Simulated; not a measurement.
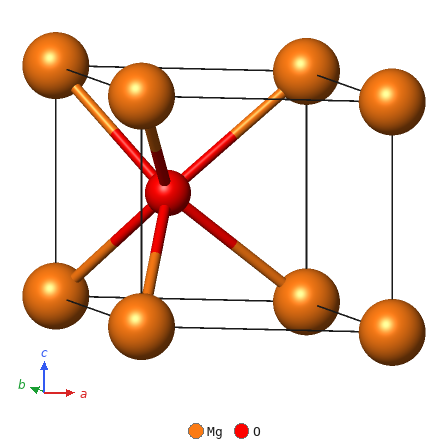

System: MgO, space group P-6m2 (No. 187). The picture shows the cell.

The given structure:
```xyz
2
Lattice="2.9380 0.0000 0.0000 -1.4690 2.5444 0.0000 0.0000 0.0000 2.6797" Properties=species:S:1:pos:R:3 pbc="T T T"
Mg    0.0000    0.0000    0.0000
O     0.0000    1.6963    1.3398
```

Computed with an electronic-structure code: all atoms of one element of a crystal moved along a line, all else fixed, by plane-wave density functional theory with PAW datasets, free energies less that of the undisturbed cell, pressure positive in compression; scalar-relativistic. Level: PBEsol, no spin polarisation.

wave cutoff 420 eV; k mesh 9×9×8; occupations Gaussian; smearing width 0.05 eV; k shift (0, 0, 0) (mesh steps); start as given; moved element O; direction (0, 0, −1) (Cartesian unit vector).

The points at displacement −0.225, −0.075, 0.15 and 0.3 follow from computed ones by symmetry.

Describe the result: the energy change, force along the direction (sum over moved atoms) and pressure against displacement. The displacement takes the values −0.3000, −0.2250, −0.1500, −0.0750, 0.0000, 0.0375, 0.0750, 0.1125, 0.1500, 0.1875, 0.2250, 0.2625, 0.3000 Å.

The energy rises on both sides of the starting structure, which is therefore the lowest of these points. The energy change is 0.1552 eV/cell at displacement −0.3000 Å and 0.1552 eV/cell at 0.3000 Å; the lowest computed point is at displacement 0.0000 Å (0.0000 eV/cell), in a single well. The force along the direction (sum over moved atoms) falls from 1.06 eV/Å at displacement −0.3000 Å to −1.06 eV/Å at 0.3000 Å, and changes sign near 0.000 Å. The pressure goes from 3.698 GPa at displacement −0.3000 Å to 3.698 GPa at 0.3000 Å, not monotonically, with a low of −3.867 GPa at 0.0000 Å, and changes sign near −0.211 Å and 0.212 Å. The harmonic force constant k (E = k x²/2 near the start) is 3.34 eV/Å².

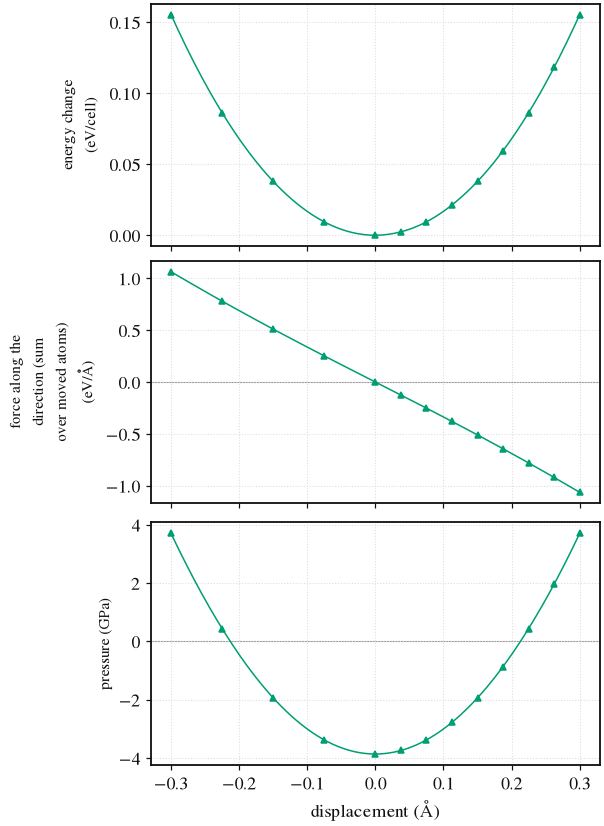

Keep in mind: odd k mesh can miss points on the zone edge; reference crystal is not relaxed.

Timing: 9 of the runs behind this (PBEsol single point; inputs of 2 atoms) took 1.5 to 2.6 s of wall time each (median 1.9 s), on one thread (processor not recorded). Launch command: `dft run input.yaml --threads 1 --pin off --max-ram 1228MiB --backend cpu --events-out ev --progress --plain --runs-dir out`. The program was a development build.
